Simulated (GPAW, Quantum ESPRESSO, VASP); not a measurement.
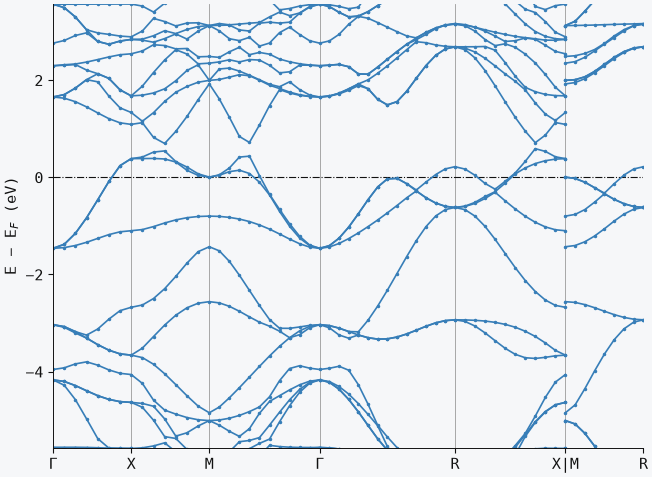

Band structure. Energies are counted from the Fermi level.

### Which of these calculations gave it?
A. wurtzite AlN, space group P6_3mc, 4 atoms in the cell (a = 3.152 Å, c = 4.934 Å (hexagonal axes)); PBE
B. FeSi2, space group P4/mmm, 3 atoms in the cell (a = 2.684 Å, c = 5.128 Å (tetragonal axes)); PBEsol+U
C. TiO, space group Pm-3m (No. 221), 6 atoms in the cell (cubic a = 4.087 Å); PBEsol+U

C. A metal: bands cross the Fermi level along this path. At R the nearest levels lie 0.62 eV below and 0.22 eV above the Fermi level. A simple cubic lattice: the path Γ–X–M–Γ–R–X|M–R runs through the special points of its Brillouin zone.

Computed with GPAW: PBEsol, Ti d U = 2 eV, PAW data sets generated in the run's folder for this functional, no spin polarisation, no spin-orbit coupling, 7×7×7 k mesh, 800 eV cutoff, Fermi-Dirac smearing of 0.05 eV.

The cell is at −4 GPa in this functional. The cell comes from a database of computed structures, and whether it is the stable form of this composition wasn't checked. Bands are joined in order of energy, so crossings between the computed points show as kinks or gaps.
